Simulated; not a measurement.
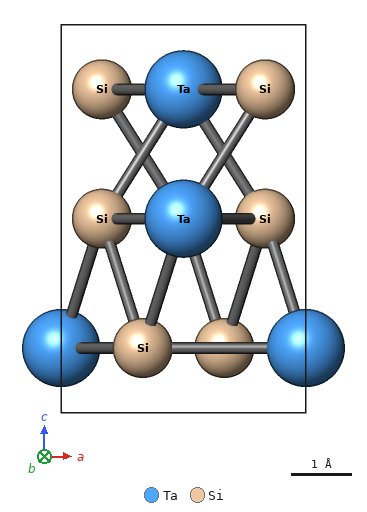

Starting structure of crystalline TaSi2 (set up in P6_222). The picture is a ball-and-stick view of the cell of the calculation, seen along the b axis.

The run lets cell and atoms move.

Computed with Kohn-Sham DFT of a periodic cell, r2SCAN, built-in PAW.

The input:
```yaml
crystal:
  lattice:
    - [4.78, 0.0, 0.0]
    - [-2.39, 4.1396014301, 0.0]
    - [0.0, 0.0, 6.564]
  atoms:
    - { symbol: Ta, position: [0.0, 0.5, 0.1666666667] }
    - { symbol: Ta, position: [0.5, 0.5, 0.8333333333] }
    - { symbol: Ta, position: [0.5, 0.0, 0.5] }
    - { symbol: Si, position: [0.3333, 0.16665, 0.1666666667] }
    - { symbol: Si, position: [0.16665, 0.83335, 0.8333333333] }
    - { symbol: Si, position: [0.83335, 0.6667, 0.5] }
    - { symbol: Si, position: [0.6667, 0.83335, 0.1666666667] }
    - { symbol: Si, position: [0.83335, 0.16665, 0.8333333333] }
    - { symbol: Si, position: [0.16665, 0.3333, 0.5] }
hamiltonian:
  xc: r2scan
  pseudopotentials: { kind: paw }
kpoints:
  mp_grid: { grid: [7, 7, 4] }
scf:
  occupations: { method: fermi_dirac, width: 0.05 }
output:
  forces: true
  stress: true
  eigenvalues: true
relax:
  f_tol: 0.01
  max_steps: 40
  cell: { stress_tol: 0.05 }
```

Run as
```bash
dft run input.yaml --threads 4 --pin off --max-ram 11264MiB --backend cpu --events-out ev --progress --plain --runs-dir out
```

Where does the relaxation end?

Answer. The largest moves relative to the cell, 0.065 Å, are those of Si atoms. Ta stays in place. Cell: a = b 4.780 → 4.773 Å (−0.1 %), c 6.564 → 6.568 Å (+0.1 %). Volume −0.2 %. Among the contacts that change: Si–Si 2.759 → 2.625 Å, Si–Ta 2.760 → 2.821 Å, Si–Ta 2.760 → 2.724 Å, Si–Si 2.587 → 2.553 Å. The space group stays P6_222 (No. 180). After 4 accepted moves (5 points after the start) the energy has fallen by 19.1 meV per atom. The largest force component goes from 0.83 to 0.00035 eV/Å. The pressure goes from 0.13 to 0.00 GPa. At 1 point the geometry stayed and the basis and grid were re-selected for the new cell (energy shift of less than 0.05 meV per atom at most each time). Cost: 88 s on 4 threads of AMD EPYC (Zen 3) (shared host), peak memory 0.74 GiB.

The end point in the same view:

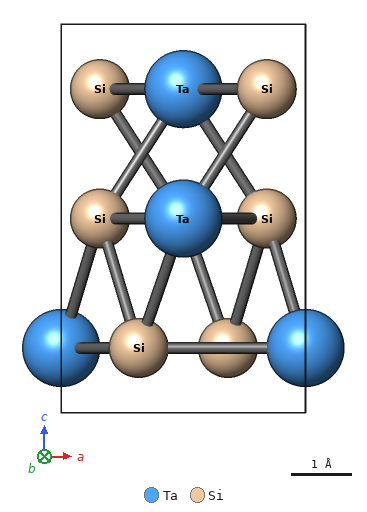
